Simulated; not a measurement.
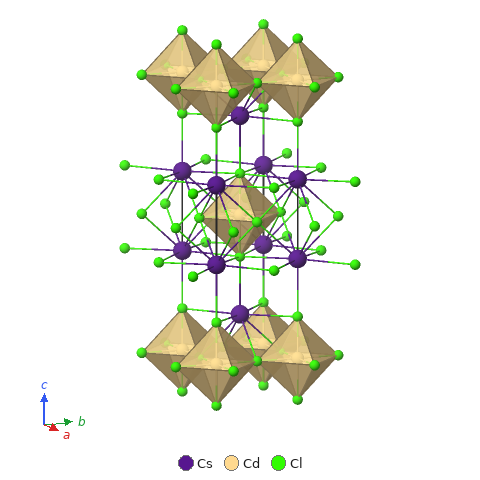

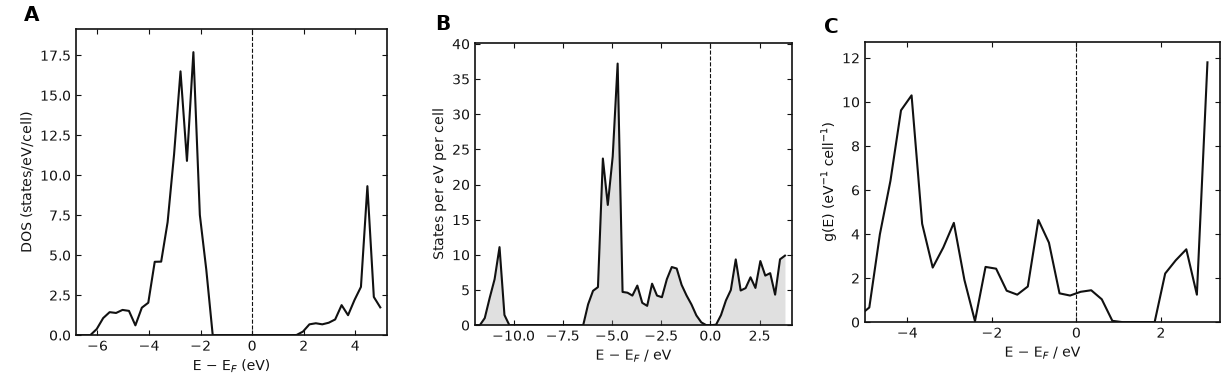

The first picture shows a structure, the second three computed total densities of states of different materials (energies from the Fermi level, put mid-gap where there is a gap). The structure was calculated with DFT with PBE, PAW plane waves, no spin polarisation.

> Which plot belongs to the structure shown?

A. The structure is Cs2CdCl4, space group I4/mmm (No. 139), 7 atoms in the cell, a database entry, rescaled, and the calculation gives a gap of 3.4 eV. The others: B is CaAgAs, space group P-62m, 9 atoms in the cell, a database entry, rescaled (PBE, gap 0.2 eV); C is La2SbO2, space group I4/mmm (No. 139), 5 atoms in the cell, a structure borrowed from another compound (PBE, metal).

Timing: 3 timed runs behind this (inputs of 5 to 9 atoms) took 54 s to 2.2 min of wall time each, on one thread (processor not recorded). The program was a development build.
